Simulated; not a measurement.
## Electronic structure of ZnSe in real space

Input

```
crystal:
  lattice:
    - [0.0, 2.8659201419, 2.8659201419]
    - [2.8659201419, 0.0, 2.8659201419]
    - [2.8659201419, 2.8659201419, 0.0]
  atoms:
    - { symbol: Zn, position: [0.0, 0.0, 0.0] }
    - { symbol: Se, position: [0.25, 0.25, 0.25] }
basis:
  ecutwfc: 420
kpoints:
  mp_grid: { grid: [8, 8, 8] }
  band_path:
    path:
      - [[0.0, 0.0, 0.0], [-0.5, -0.5, 0.0], [-0.375, -0.375, 0.25]]
      - [[-0.375, 0.0, 0.375], [0.0, 0.0, 0.0], [0.0, 0.0, 0.5], [-0.5, -0.25, 0.25], [-0.5, -0.5, 0.0]]
    npoints: 14
hamiltonian:
  xc: pbe
scf:
  occupations: { method: gaussian, width: 0.02 }
  n_extra_bands: 6
output:
  forces: true
  stress: true
  eigenvalues: true
  populations: true
  dos: { projected: true, de: 0.02, nscf_kmesh: { grid: [12, 12, 12] } }
  bader: true
  write_density: true
  write_potential: true
  elf: true
  volumetric_format: npy
```

Run with:

```sh
dft run input.yaml --threads 1 --pin off --max-ram 2560MiB --backend cpu --events-out ev --progress --plain --runs-dir out
```

Below, planes, directions and counts refer to the conventional cell (a = 5.73 Å, b = 5.73 Å, c = 5.73 Å, α = 90.00°, β = 90.00°, γ = 90.00°).

Space group F-43m; a structure taken from a database or generated by program, which may or may not match a known phase.

All numbers below come from DFT PBE, scalar-relativistic, plane waves, PAW.

The density is the valence pseudo-density of a PAW calculation; it isn't the true density close to the nuclei.

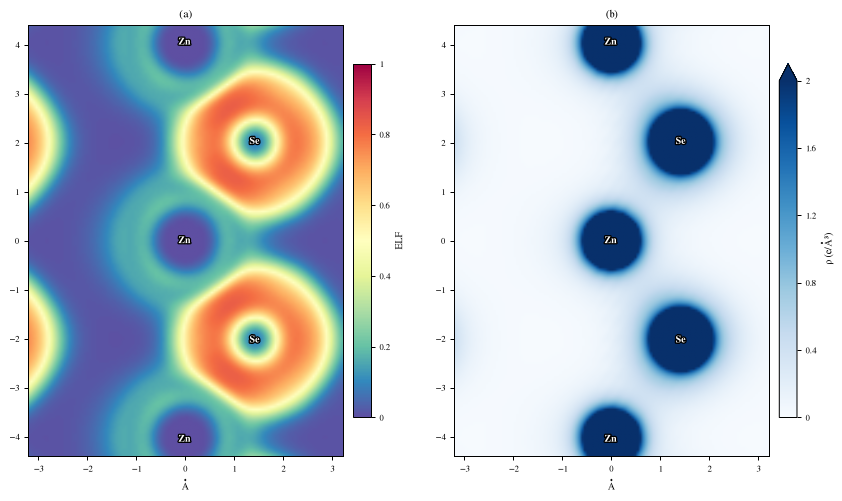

Figure 1. (a) ELF; (b) valence pseudo-density on the (110) plane of the conventional cell.

Describe what can be read from this map.

The section cuts through Zn and Se sites. Zn–Se (2.48 Å): ρ is about 0.44 e/Å³ halfway; the ELF is about 0.60 at the midpoint. Between the atoms the lowest density in this plane is 0.01 e/Å³.

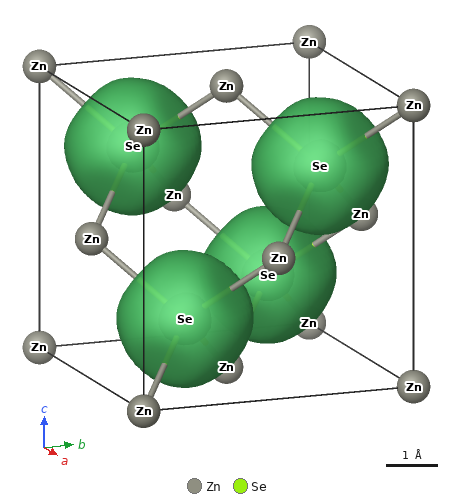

Figure 2. Isosurface of the ELF at 0.6 (green), seen slightly off an axis. Only the valence region is drawn (cores and ρ < 0.01 e/Å³ removed). Sticks mark near contacts.

What do the ELF domains correspond to?

The ELF exceeds this value in four regions wrapped around Se (the valence shell of each), counted in one cell of 8 atoms. Any copies at cell faces, edges or corners count once.

Which way does charge flow, and how much by Bader's partition?

Electrons move from Zn towards Se. Bader charges: Zn +0.75 and Se −0.75 e.

Metal or insulator at this level of theory?

It is gapped, with a Kohn–Sham gap of 1.2 eV at the computed k-points, an upper bound to the gap of this method.

Time and hardware: the PBE single point behind this (2 atoms in its input) needed 25 s of wall time on one thread of Arm Neoverse V1, with a peak memory of 0.32 GiB. The host was shared, and the program was a development build.
